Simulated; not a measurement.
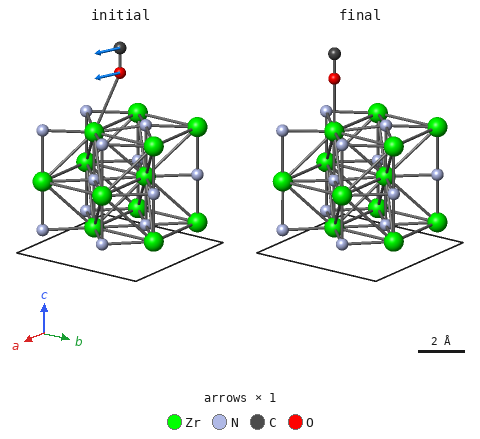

The structure of a slab of composition Zr12CN12O (cut from the Fm-3m phase) before (left) and after (right) a constrained relaxation, at one scale. The blue arrows give the displacements, at their true length.

The picture is a ball-and-stick view of the cell of the calculation, outlined in the plane, without the vacuum (origin shifted), seen from a free direction.

Case: 1 CO a cell, inverted, over a bridge Zr-N site. The slab is the (1 0 0) face of ZrN with CO on it. 8 atoms are held fixed.

Computed with DFT PBE+D3(BJ), scalar-relativistic, plane waves, PAW. Settings: plane-wave cutoff 420 eV; k-point mesh 3 × 3 × 1; occupations gaussian; smearing width 0.1 eV; no spin polarisation; dipole correction; atoms relaxed in a fixed cell; force threshold 0.04 eV/Å; at most 100 steps.

**Summarise the run.**

The largest moves, 1.15 Å, are those of C and O atoms. By element the largest moves are O 1.15 Å, C 1.14 Å, Zr 0.03 Å, N 0.03 Å. The cell stays as it was. Among the contacts that change: O–Zr 2.912 → 2.441 Å, N–Zr 2.198 → 2.256 Å, N–Zr 2.203 → 2.177 Å, Zr–Zr 3.140 → 3.156 Å. Bond angles that change, for instance: Zr–O–C 157.0° → 179.6°. Over 13 accepted moves (15 points after the start) the energy falls by 0.253 eV per cell of the calculation. The largest force component left free by the constraints goes from 1.1 to 0.0024 eV/Å. The line search rejected the trial step at point 10 of the run, counted from 0. 1 step only repeated the SCF at the same geometry. The forces were under the threshold at step 9 (counted from 0), but the run went on from there.

Limits of the set-up: the periodic images lie only 6.4 Å apart, so the values are limited by the cell's size.

The PBE+D3(BJ) relaxation behind this (26 atoms in its input) took 9.4 min (wall time) on 4 threads of Intel Xeon Platinum 8259CL (Skylake/Cascade Lake), with a peak memory of 2.5 GiB. The command was `dft run input.yaml --threads 4 --pin off --max-ram 10240MiB --backend cpu --events-out ev --progress --plain --runs-dir out`. The host was shared, and the program was a development build.
